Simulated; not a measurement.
# Run report: Al3Ni5, single-point calculation

System: Al3Ni5 (Cmmm, 8 atoms in the cell).
Method: DFT r2SCAN, scalar-relativistic, plane waves, PAW, no spin polarisation.

The structure derives from a Materials Project entry. Figures and captions count atoms from 1; the log counts them from 0 in places.

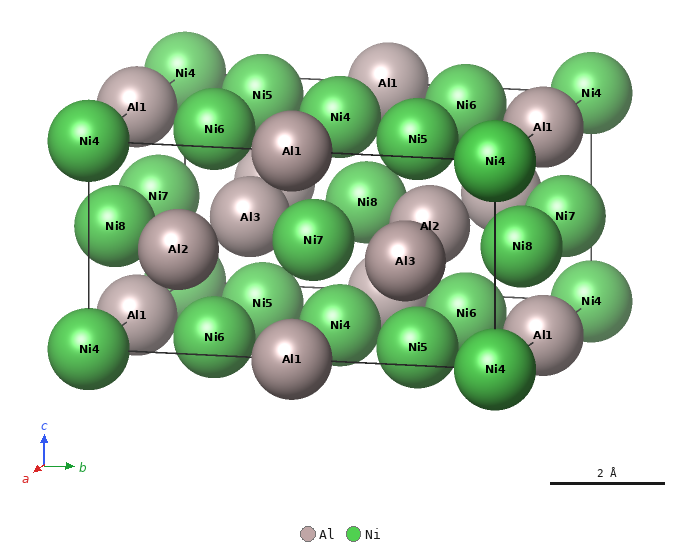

*The structure (spheres-only view of the cell 2 times as large as that of the calculation, set on its symmetry axes, seen slightly off an axis; atoms are numbered from 1 in the order of the input). An atom can appear more than once, as a periodic image.*

Key numbers:

```tsv
quantity	value
outcome	converged
space group (tolerance 0.01 Å)	Cmmm (65)
electrons treated	99
free energy	−30852.1756 eV
Fermi energy	15.244 eV
gap on the k-point mesh	none (metallic)
pressure	0.03 GPa
largest force (length of the vector)	0.003 eV/Å
hardware	2 threads of Intel Xeon @ 2.50GHz (Skylake/Cascade Lake), 32 GiB of memory available, shared host
wall time	91 s (CPU time 3 min)
peak memory	1 GiB
```

Remarks:

The run has no spin polarisation, so a magnetic state may lie lower.

The input:
```yaml
crystal:
  lattice:
    - [3.2911157551, -3.696112314, 0.0]
    - [3.2911157551, 3.696112314, 0.0]
    - [0.0, 0.0, 3.7283121877]
  atoms:
    - { symbol: Al, position: [0.5, 0.5, 0.0] }
    - { symbol: Al, position: [0.7792699052, 0.2207300948, 0.5] }
    - { symbol: Al, position: [0.2207300948, 0.7792699052, 0.5] }
    - { symbol: Ni, position: [0.0, 0.0, 0.0] }
    - { symbol: Ni, position: [0.0, 0.5, 0.0] }
    - { symbol: Ni, position: [0.5, 0.0, 0.0] }
    - { symbol: Ni, position: [0.2764619634, 0.2764619634, 0.5] }
    - { symbol: Ni, position: [0.7235380366, 0.7235380366, 0.5] }
basis:
  ecutwfc: 500
kpoints:
  mp_grid: { grid: [8, 8, 10] }
hamiltonian:
  xc: r2scan
scf:
  occupations: { method: gaussian, width: 0.15 }
output:
  forces: true
  stress: true
  eigenvalues: true
  write_density: true
  write_potential: true
  elf: true
  volumetric_format: npy
```

Launch command:
```bash
dft run input.yaml --threads 2 --pin off --max-ram 5120MiB --backend cpu --events-out ev --progress --plain --runs-dir out
```

Log:
```
Engine: dft, x86_64-unknown-linux-gnu
Pseudopotentials: kind: paw
Pseudopotential: Al, paw, valence charge 3, recommended cutoff 500 eV (meta_gga), Al.paw
Pseudopotential: Ni, paw, valence charge 18, recommended cutoff 500 eV (meta_gga), Ni.paw
Functional definition: r2SCAN
  parameter k0 = 0.174
  parameter k1 = 0.065
  parameter a1 = 4.9479
  exchange = r2scan_x(k0 = k0, k1 = k1, a1 = a1)
  correlation = r2scan_c
Crystal: 8 atoms, lattice volume = 90.705 Å³
Basis set: ecut = 500 eV, 2301 PW (Γ), exchange–correlation on 160×160×120 points (64 copies of the dense FFT grid, shifted against one another)
Bands: 60, of which v1, the nominal top of the filled ones, is band 50 counted from 1 (49 counted from 0)
Symmetry: 8 space group operations
Space group: Cmmm (ITA 65), of the structure as read, at distance tolerance 4.5e-5 Å
k-points: 126 of 640
Non-local potential: Al, projectors of the file, l = 0: 2, l = 1: 2, l = 2: 1
Non-local potential: Ni, projectors of the file, l = 0: 3, l = 1: 2, l = 2: 3, l = 3: 1
PAW form: soft (Blöchl's): semilocal exchange-correlation on the pseudo side does not see the compensation charge
PAW frozen core: Al, regenerated for the run's functional (the file was generated under x = pbe(κ = 0.804, μ = 0.2195149727645171), c = pbe(β = 0.06672455060314922))
PAW frozen core: Ni, regenerated for the run's functional (the file was generated under x = pbe(κ = 0.804, μ = 0.2195149727645171), c = pbe(β = 0.06672455060314922))
PAW one-centre angular grid: Al, 302 points (default); XC on 160 Gauss nodes
PAW one-centre angular grid: Ni, 590 points (default); XC on 160 Gauss nodes
Initial density: superposition of atomic densities (neutral atoms: chi_scale 0, normalization atom), corrected by the library's trained network
Initial wavefunctions: pseudopotential atomic-orbital guess
Functional: x = r2scan, c = r2scan; τ floored in thin density (d = 2e-4 eV/Å³)
SCF iter   1: F=—  HF=-30851.909637 eV  |F-HF|=—  |Δ(HF+E_count)|=         —  Δρ=2.42e-2  dr2=4.28e-1  dr2_τ=2.48e-1  ethr=1.77e-3  ⟨swp⟩=6.6  Hψ=29610  notcnv=0  defer=38
preconditioner: auto → Kerker (q_TF=auto, 2.768 Å⁻¹)  [metal: Δε(μ)=0.006 eV  Ē_g=7.384 eV  σ=0.150 eV  W_gap=0.02  n_scr=34 (ndim 8)  ℏωp=29.9 eV  f_vac=0.000  D(μ)=3.54/eV (n_scr^D=30)]
SCF iter   2: F=—  HF=-30852.217200 eV  |F-HF|=—  |Δ(HF+E_count)|=   3.08e-1  Δρ=2.49e-2  dr2=3.90e-1  dr2_τ=3.72e-3  ethr=4.32e-4  ⟨swp⟩=2.4  Hψ=15031  notcnv=0  defer=423
SCF iter   3: F=—  HF=-30852.197553 eV  |F-HF|=—  |Δ(HF+E_count)|=   1.96e-2  Δρ=1.92e-2  dr2=2.76e-1  dr2_τ=1.04e-3  ethr=3.94e-4  ⟨swp⟩=2.3  Hψ=10934  notcnv=0  defer=423
SCF iter   4: F=—  HF=-30852.182077 eV  |F-HF|=—  |Δ(HF+E_count)|=   1.55e-2  Δρ=8.64e-3  dr2=6.02e-2  dr2_τ=2.98e-4  ethr=2.79e-4  ⟨swp⟩=1.9  Hψ=8962  notcnv=0  defer=420
SCF iter   5: F=—  HF=-30852.175525 eV  |F-HF|=—  |Δ(HF+E_count)|=   6.55e-3  Δρ=2.31e-3  dr2=4.12e-3  dr2_τ=4.34e-5  ethr=6.08e-5  ⟨swp⟩=1.4  Hψ=7942  notcnv=0  defer=420
SCF iter   6: F=—  HF=-30852.175418 eV  |F-HF|=—  |Δ(HF+E_count)|=   1.06e-4  Δρ=1.92e-3  dr2=1.98e-3  dr2_τ=1.71e-5  ethr=4.16e-6  ⟨swp⟩=2.1  Hψ=12036  notcnv=0  defer=420
SCF iter   7: F=—  HF=-30852.175777 eV  |F-HF|=—  |Δ(HF+E_count)|=   3.59e-4  Δρ=1.77e-3  dr2=2.31e-3  dr2_τ=7.72e-6  ethr=2.00e-6  ⟨swp⟩=2.0  Hψ=10862  notcnv=0  defer=420
SCF iter   8: F=—  HF=-30852.175667 eV  |F-HF|=—  |Δ(HF+E_count)|=   1.10e-4  Δρ=1.28e-3  dr2=1.16e-3  dr2_τ=9.10e-6  ethr=2.00e-6  ⟨swp⟩=1.0  Hψ=7140  notcnv=0  defer=420
SCF iter   9: F=—  HF=-30852.175567 eV  |F-HF|=—  |Δ(HF+E_count)|=   1.00e-4  Δρ=3.90e-4  dr2=1.01e-4  dr2_τ=1.05e-6  ethr=1.17e-6  ⟨swp⟩=1.0  Hψ=7146  notcnv=0  defer=420
SCF iter  10: F=—  HF=-30852.175553 eV  |F-HF|=—  |Δ(HF+E_count)|=   1.37e-5  Δρ=3.21e-5  dr2=6.09e-7  dr2_τ=2.96e-8  ethr=1.02e-7  ⟨swp⟩=2.1  Hψ=9732  notcnv=0  defer=420
SCF iter  11: F=—  HF=-30852.175554 eV  |F-HF|=—  |Δ(HF+E_count)|=   5.42e-7  Δρ=9.88e-6  dr2=6.61e-8  dr2_τ=8.21e-10  ethr=1.01e-10  ⟨swp⟩=13.6  Hψ=64768  notcnv=0
SCF iter  12: F=-30852.175554 eV  HF=-30852.175554 eV  |F-HF|=7.44e-8  |Δ(HF+E_count)|=   1.52e-9  Δρ=1.09e-5  dr2=7.86e-8  dr2_τ=3.06e-10  ethr=6.68e-11  ⟨swp⟩=6.8  Hψ=50660  notcnv=0
SCF 1 converged in 12 iterations: F = -30852.175554 eV  dr2 = 7.86e-8
  greatest PAW one-centre occupation: 1.001 electrons in one spin orbital (limit 2), on the Ni atom at site 5 (counted from 0), in its partial waves of l = 1
```

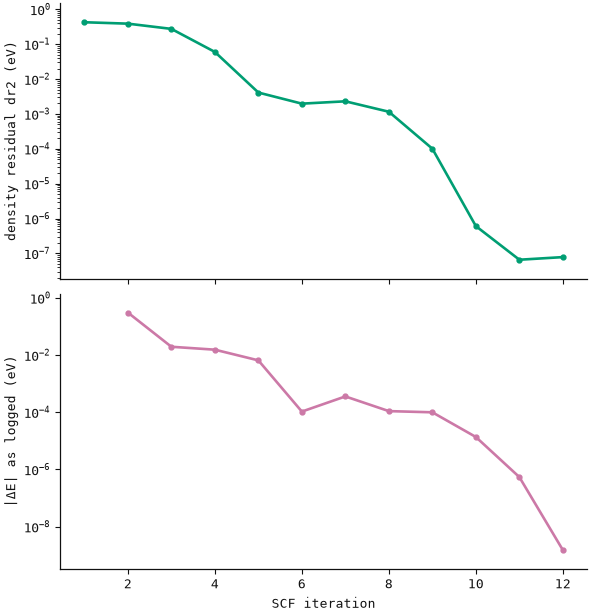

*Convergence of the self-consistent field: density residual dr2 and size of the energy change against the SCF iteration.*

The residual falls almost steadily, with no more than small rises.

```
SCF converged after 12 iterations
Free energy (F): -30852.175554 eV
Harris-Foulkes:  -30852.175554 eV  (|F-HF|=7.44e-8)
Internal energy: -30852.134341 eV  (E = F + TS)
E sigma→0 (E₀):  -30852.154947 eV
Entropy (-TS):   -0.041213 eV (-5.152 meV/atom)
Fermi energy:    15.244448 eV
--- Per-component energies (eV) ---
  E_band       = -1715.298712
  E_kinetic    = 1502.100433
  E_local      = -21245.170772  (includes V_loc(G=0)·N_el)
  E_nonlocal   = 3236.265428
  E_hartree    = 9132.865684
  E_xc         = -510.724771
  E_vxc        = -689.925204  (∫ρ·V_xc dr)
  E_paw        = -9651.058879  (= ΣΔE_a)
  E_vpaw       = -2833.322767  (= ΣTr[D̂ρ^β])
  E_aug_tail   = 0.001174  (compensation charges beyond the density's cutoff)
  E_vtau       = 49.045779  (kinetic-family band-sum trace: ∫τ·v_τ [+ j·A + Jᵃ·Aᵃ] dr)
  E_ewald      = -13314.731969
  E_core_change = -1.680667  (= ΣΔE_core)
  E_smearing   = -0.041213  (= −TS)
  E_closure    = -0.000000  (closes the sum)
  Σ components = -30852.175554   (vs F -30852.175554, Δ=0.00e0)
--- Forces (eV/Å), atoms counted from 1 ---
  atom   1  Al     0.00000000     0.00000000     0.00000000
  atom   2  Al     0.00000000     0.00282308     0.00000000
  atom   3  Al     0.00000000    -0.00282308     0.00000000
  atom   4  Ni     0.00000000     0.00000000     0.00000000
  atom   5  Ni     0.00000000     0.00000000     0.00000000
  atom   6  Ni     0.00000000     0.00000000     0.00000000
  atom   7  Ni    -0.00214556     0.00000000     0.00000000
  atom   8  Ni     0.00214556     0.00000000     0.00000000
  max |Σ_I F_I| component: 4.34e-19 eV/Å
--- Stress (GPa, compression-positive) ---
       -0.052995       0.000000       0.000000
        0.000000       0.099141       0.000000
        0.000000       0.000000       0.041924
  P = ⅓ Tr σ = 0.0294 GPa (0.294 kbar)
--- Band table (eV; the first three rows and the last of 126) ---
  k-point 0: bands = ["-91.7685", "-91.7674", "-91.6963", "-91.6962", "-91.4742", "-50.7217", "-50.7170", "-50.7138", "-50.7087", "-50.6947", "-50.6655", "-50.6560", "-50.6543", "-50.6474", "-50.6306", "-50.5846", "-50.5802", "-50.4486", "-50.4105", "-50.2987", "3.7935", "8.8420", "8.9945", "9.8730", "10.5678", "10.6778", "11.3405", "11.3474", "11.5946", "11.9028", "11.9352", "12.1160", "12.2254", "12.9082", "12.9228", "13.0224", "13.1306", "13.3300", "13.5048", "13.6207", "13.7256", "13.7780", "13.9386", "13.9491", "14.0421", "14.1320", "14.2988", "14.4869", "14.5248", "14.7329", "15.3353", "15.7271", "17.3565", "19.5530", "20.2996", "21.6643", "21.7900", "22.3835", "22.5300", "22.7329"]
  k-point 1: bands = ["-91.7685", "-91.7674", "-91.6964", "-91.6962", "-91.4742", "-50.7221", "-50.7162", "-50.7136", "-50.7110", "-50.6931", "-50.6683", "-50.6544", "-50.6537", "-50.6463", "-50.6321", "-50.5852", "-50.5787", "-50.4486", "-50.4104", "-50.2987", "3.9093", "8.8789", "9.0475", "9.9664", "10.5550", "10.7371", "11.2044", "11.3842", "11.6074", "11.8978", "11.9620", "12.1358", "12.1815", "12.7522", "12.8326", "13.0981", "13.1687", "13.3871", "13.5096", "13.5176", "13.7270", "13.7675", "13.7739", "13.8949", "13.9944", "14.0019", "14.2856", "14.3035", "14.5152", "15.1612", "15.2794", "15.6866", "17.5745", "19.8342", "20.5749", "20.6749", "21.1117", "21.4166", "22.2326", "22.5649"]
  k-point 2: bands = ["-91.7683", "-91.7674", "-91.6965", "-91.6962", "-91.4742", "-50.7229", "-50.7163", "-50.7143", "-50.7131", "-50.6884", "-50.6743", "-50.6547", "-50.6485", "-50.6447", "-50.6364", "-50.5868", "-50.5750", "-50.4487", "-50.4104", "-50.2986", "4.2542", "8.9782", "9.1267", "10.2265", "10.2344", "10.8838", "11.0835", "11.5099", "11.6425", "11.8936", "12.0599", "12.0950", "12.1866", "12.5664", "12.7128", "13.0147", "13.2705", "13.3180", "13.4346", "13.4505", "13.5227", "13.5981", "13.7752", "13.8225", "13.8632", "13.9231", "14.1389", "14.3029", "14.5068", "15.0861", "15.5523", "15.8489", "18.1645", "19.4939", "19.7413", "20.0291", "20.1804", "20.5692", "22.1357", "22.5747"]
  k-point 125: bands = ["-91.7679", "-91.7674", "-91.6964", "-91.6962", "-91.4746", "-50.7284", "-50.7247", "-50.7118", "-50.7079", "-50.6848", "-50.6683", "-50.6565", "-50.6471", "-50.6435", "-50.6382", "-50.5677", "-50.5591", "-50.4492", "-50.4384", "-50.3111", "8.5835", "8.6409", "8.7790", "8.8279", "8.9845", "9.8543", "10.5199", "10.6981", "11.8861", "12.0619", "12.3459", "12.3816", "12.4054", "12.5565", "12.6007", "12.6406", "12.7667", "12.9897", "13.2219", "13.3699", "13.3880", "13.4597", "13.5607", "13.7547", "13.7941", "13.8700", "13.9247", "13.9333", "14.1182", "15.0957", "15.0986", "15.3818", "15.4192", "21.9552", "22.0757", "22.5675", "22.6220", "22.6875", "23.3846", "24.0196"]
```

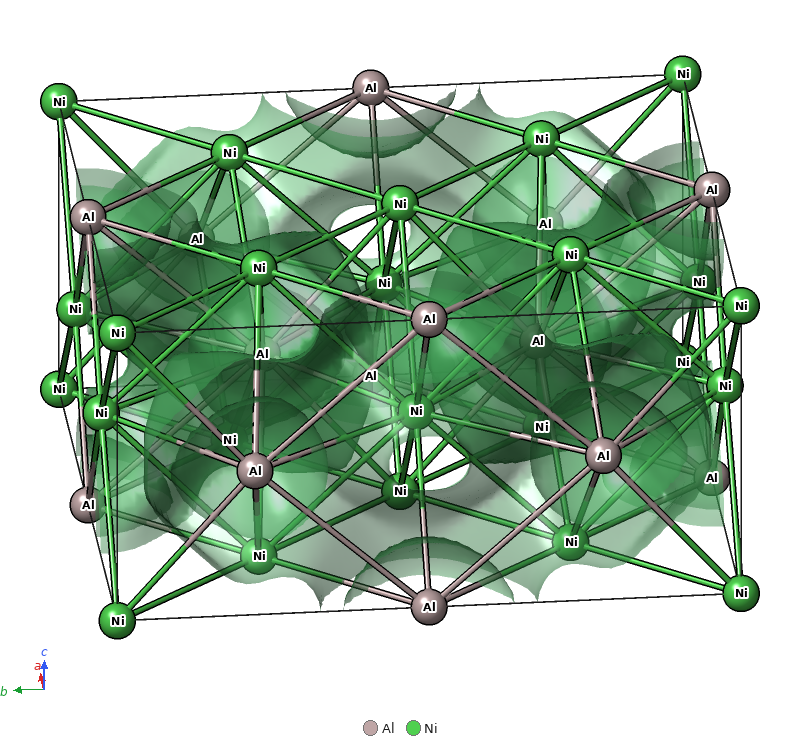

*Isosurface of the electron localisation function at 0.4 (green), seen at an oblique angle. Only the valence region is drawn (cores and ρ < 0.01 e/Å³ removed). Sticks mark near contacts. The outline is the cell set on symmetry axes.*

Values along some short contacts: Al–Ni (2.37 Å): the ELF is about 0.40 at the midpoint, as expected for metallic bonding. Ni–Ni (2.47 Å): the ELF is about 0.25 at the midpoint (no localised pair between them). The plotted fields are those of the smooth pseudo-waves, so they aren't physical inside the PAW spheres.

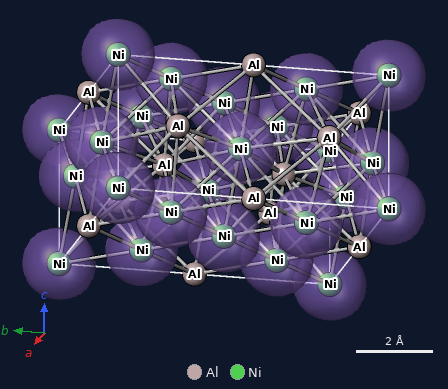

*Isosurface of the valence charge density (pseudo) at 0.5 e/Å³ (purple), seen at an oblique angle. Sticks mark near contacts. The outline is the cell set on symmetry axes.*

At this value the density breaks into separate islands; it holds about 80 % of the electrons treated as valence (semicore included). It is pinched off along the Al–Ni (2.37 Å), Ni–Ni (2.47 Å), Al–Al (2.78 Å) and Al–Ni (2.44 Å) contacts. On the grid the lowest density along these lines, outside the cores, is 0.29 e/Å³ (Al–Ni, 2.37 Å), 0.34 e/Å³ (Ni–Ni, 2.47 Å), 0.22 e/Å³ (Al–Al, 2.78 Å) and 0.26 e/Å³ (Al–Ni, 2.44 Å).

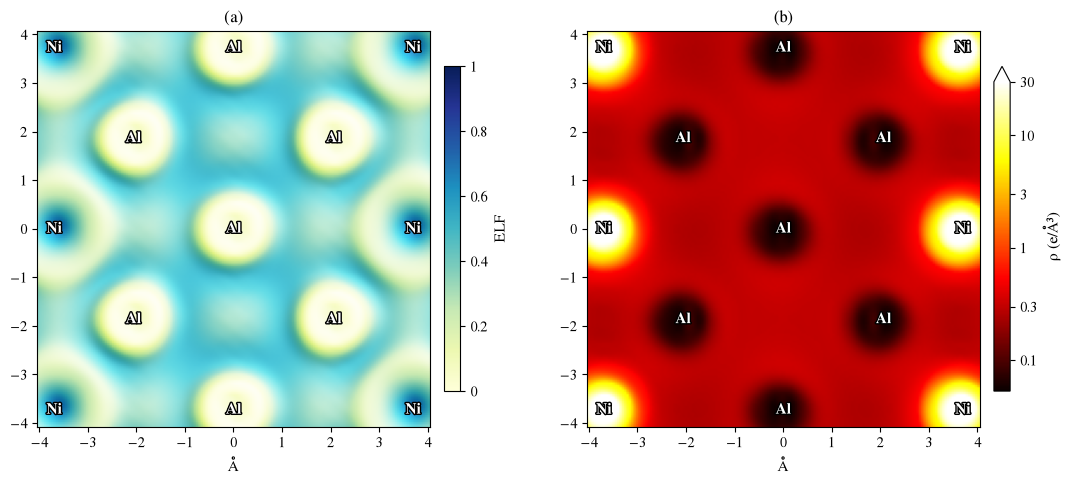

*(a) ELF; (b) valence electron density on the (100) plane of the conventional cell.*

The section cuts through Al and Ni sites. Al–Al (2.78 Å): ρ is about 0.23 e/Å³ halfway; the ELF is about 0.55 at the midpoint, as expected for metallic bonding. Al–Ni (2.48 Å): the density is about 0.31 e/Å³ at the midpoint; the ELF is about 0.40 at the midpoint (nearly free electrons, as in a simple metal). Away from the nuclei the density in this plane falls to 0.19 e/Å³ at its lowest. The strong features right at Ni lie inside the PAW spheres (semicore, d or f shells) and say nothing about bonding.
